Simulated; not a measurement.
Input file:

```
crystal:
  lattice:
    - [0.0, 5.5328542146, 5.5328542146]
    - [5.5328542146, 0.0, 5.5328542146]
    - [5.5328542146, 5.5328542146, 0.0]
  atoms:
    - { symbol: As, position: [0.3955125082, 0.3955125082, 0.3955125082] }
    - { symbol: As, position: [0.4365375245, 0.8544874918, 0.8544874918] }
    - { symbol: As, position: [0.3955125082, 0.3955125082, 0.8134624755] }
    - { symbol: As, position: [0.8544874918, 0.4365375245, 0.8544874918] }
    - { symbol: As, position: [0.8134624755, 0.3955125082, 0.3955125082] }
    - { symbol: As, position: [0.8544874918, 0.8544874918, 0.8544874918] }
    - { symbol: As, position: [0.3955125082, 0.8134624755, 0.3955125082] }
    - { symbol: As, position: [0.8544874918, 0.8544874918, 0.4365375245] }
    - { symbol: O, position: [0.9277674974, 0.5722325026, 0.5722325026] }
    - { symbol: O, position: [0.3222325026, 0.6777674974, 0.3222325026] }
    - { symbol: O, position: [0.5722325026, 0.9277674974, 0.9277674974] }
    - { symbol: O, position: [0.6777674974, 0.3222325026, 0.6777674974] }
    - { symbol: O, position: [0.5722325026, 0.9277674974, 0.5722325026] }
    - { symbol: O, position: [0.3222325026, 0.3222325026, 0.6777674974] }
    - { symbol: O, position: [0.9277674974, 0.5722325026, 0.9277674974] }
    - { symbol: O, position: [0.6777674974, 0.6777674974, 0.3222325026] }
    - { symbol: O, position: [0.3222325026, 0.6777674974, 0.6777674974] }
    - { symbol: O, position: [0.5722325026, 0.5722325026, 0.9277674974] }
    - { symbol: O, position: [0.6777674974, 0.3222325026, 0.3222325026] }
    - { symbol: O, position: [0.9277674974, 0.9277674974, 0.5722325026] }
basis:
  ecutwfc: 420
kpoints:
  mp_grid: { grid: [4, 4, 4] }
hamiltonian:
  xc: pbe
  dispersion: d3bj
scf:
  occupations: { method: fixed }
output:
  forces: true
  stress: true
  eigenvalues: true
  write_density: true
  write_potential: true
  elf: true
  volumetric_format: npy
relax:
  adjacent_minimum: "off"
  f_tol: 0.001
  max_steps: 60
  cell: { stress_tol: 0.01 }
```

Command:

```sh
dft run input.yaml --threads 8 --pin off --max-ram 22528MiB --backend cpu --events-out ev --progress --plain --runs-dir out
```

The fields are those of the relaxed geometry.

Space group Fd-3m.

Computed with DFT PBE+D3(BJ), scalar-relativistic, plane waves, PAW.

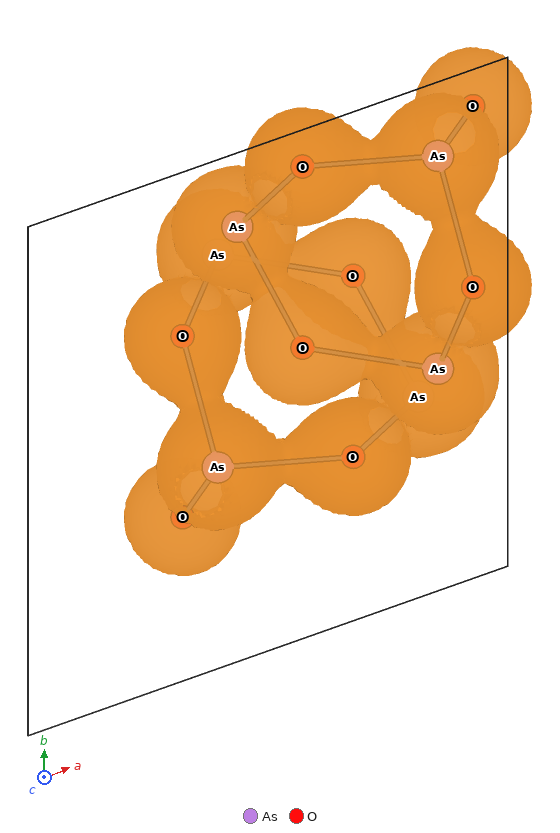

As2O3. Isosurface of the valence pseudo-density at 0.8 e/Å³ (orange), seen along the c axis. Sticks mark near contacts.

Core electrons are frozen (PAW), and the valence fields are smoothed inside the atomic spheres.

Q: What does this surface tell about the bonding?

A: At this value the density breaks into separate islands; it holds about 75 % of the electrons treated as valence. It bridges the shortest As–O (1.83 Å) contacts, where the density stays above the isovalue. On the grid the lowest density along these lines, outside the cores, is 1 e/Å³ (As–O, 1.83 Å).

Q: Does the calculation give a band gap?

A: It is gapped, with a Kohn–Sham gap of 4.1 eV on the k-point mesh, an upper bound to the gap of this method.

Timing: the PBE+D3(BJ) cell relaxation behind this (20 atoms in its input) took 24 s on 8 threads of Arm Neoverse V1, with a peak memory of 1.7 GiB. The host was shared, so the time is rough. The program was a development build.
